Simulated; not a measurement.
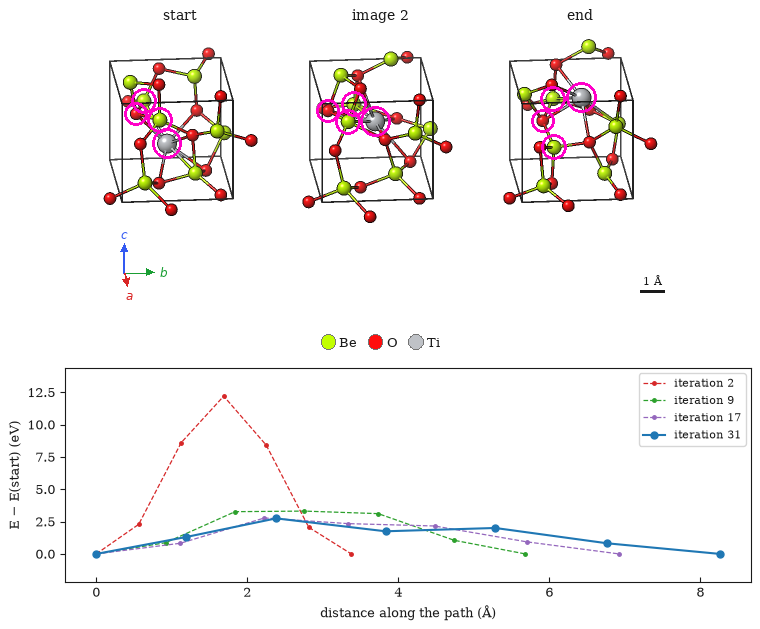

A nudged-elastic-band calculation for BeO with an interstitial Ti (17 atoms in the cell). Images are numbered from 0 (start) to 6 (end). The plot follows the band through its iterations. The picture is a ball-and-stick view of the simulation cell (origin moved), seen from a free direction. The atoms that move most are ringed. Bonds to atoms that aren't drawn are left out.

These are results of DFT PBEsol, scalar-relativistic, plane waves, PAW, not measurements. Settings: plane-wave cutoff 420 eV; k-point mesh 3 × 3 × 3; Gaussian smearing 0.02 eV; 5 movable images; climbing image; force threshold 0.05 eV/Å; iteration limit 31; starting path by straight interpolation.

### Did the band converge, and can the barrier be trusted?

The result isn't final. The band hadn't converged when the run stopped after 31 iterations. The barrier read from it is provisional, though the highest image hardly moved in the last two iterations. The first iteration put the highest image at 17.44 eV. The barrier is about 2.75 eV in both directions, with image 2 at the top; the ends have the same energy. The profile has 2 maxima (images 2, 4) with a dip at image 3 (+1.75 eV), which on an unconverged band is provisional.

Limits of the set-up: the periodic images lie only 4.4 Å apart, so the values are limited by the cell's size.

Cost: 19 min on 1 thread of Arm Neoverse V2, on a shared host, peak memory 0.57 GiB.

PAW datasets: the set soft_1.
